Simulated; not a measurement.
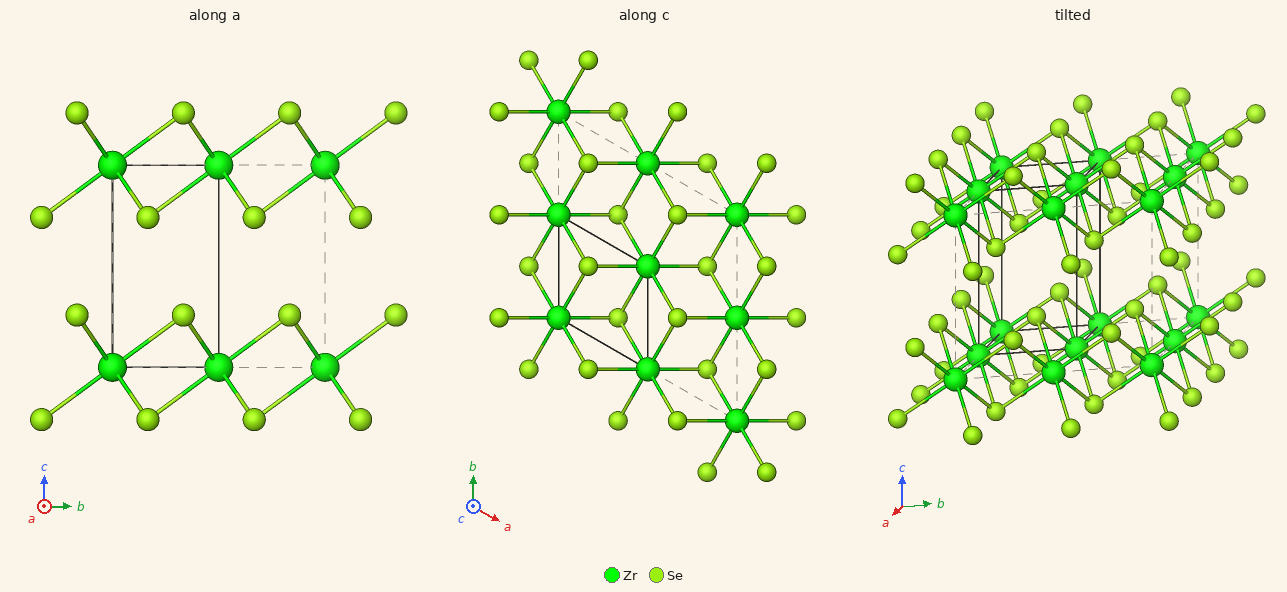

The structure above is drawn in ball-and-stick style and viewed along the a axis, along the c axis and slightly off an axis. The conventional unit cell (solid box) is repeated to 2×2×1 cells. A few atoms beyond the faces are included. Cell: a = 3.729 Å, b = 3.729 Å, c = 6.141 Å, α = 90.00°, β = 90.00°, γ = 120.00°.

Characterise what is shown.

- Its composition is ZrSe₂.
- Its lattice is primitive hexagonal, its space group P-3m1 (No. 164).
- Its structure type: cadmium iodide (CdI₂, 1T) type.
- One cell contains 1 Zr, 2 Se, 3 atoms in all.
- The neighbours of Zr are six Se in an octahedral arrangement at about 2.7 Å. Se is coordinated by three Zr in a trigonal pyramidal arrangement at about 2.7 Å. Some metal-metal contacts may not be counted.
- The contacts within bonding distance build ZrSe2 layers parallel to (001).

It goes back to a structure listed in the Materials Project, with elements exchanged, so it need not be a known form of the compound. Earlier steps of the study may have refined or changed the cell and positions. An electronic-structure calculation with the program was run on it.

Timing: the run behind this (3 atoms in its input, 2 SCF iterations) took 7.6 s of wall time on one thread of Intel Xeon 6975P-C (Granite Rapids), with a peak memory of 0.5 GiB. The host was shared with other jobs. The program was a development build.
